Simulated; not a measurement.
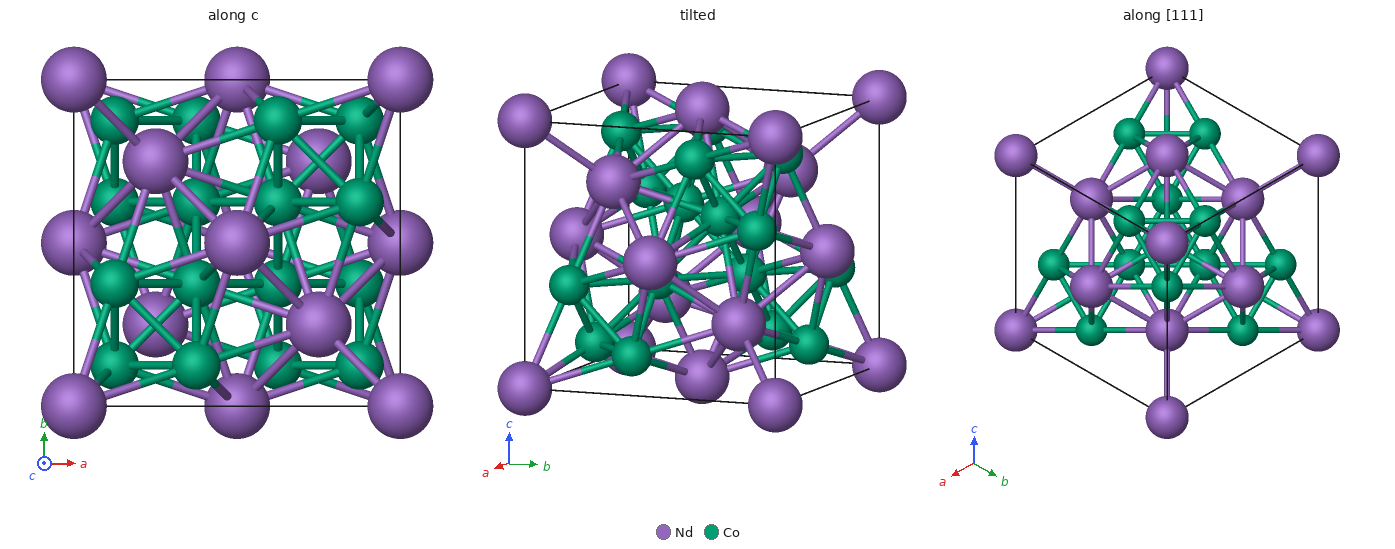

Shown here is a ball-and-stick view of the crystal, taken along the c axis, slightly off an axis and along [111]. The conventional unit cell is drawn as a box.

The box has a = 7.37 Å, b = 7.37 Å, c = 7.37 Å, α = 90.00°, β = 90.00°, γ = 90.00°.

The composition is NdCo₂.

Q: What kind of lattice is this?

A: Face-centred cubic.

Q: What space-group symmetry does the structure have?

A: Fd-3m (No. 227), with Nd on 8a and Co on 16d.

Q: Is the bonded network molecular, chain-like, layered or three-dimensional?

A: The bonds build a three-dimensional framework.

Note that this is a structure as deposited in the Crystallography Open Database, scaled to 102.8 % of the listed volume, and that it hasn't been relaxed. The program was used for an electronic-structure calculation on it.

At this level of theory the cell isn't at rest (compressed, at 19 GPa), so its distances can differ from those at equilibrium, the more so the softer the solid.

Run time: the run behind this (6 atoms in its input) took 21 min on one thread of Arm Neoverse V2, with a peak memory of 1.5 GiB. The command was `dft run input.yaml --threads 1 --pin off --max-ram 2560MiB --backend cpu --events-out ev --progress --plain --runs-dir out`. The host was shared, and the program was a development build.
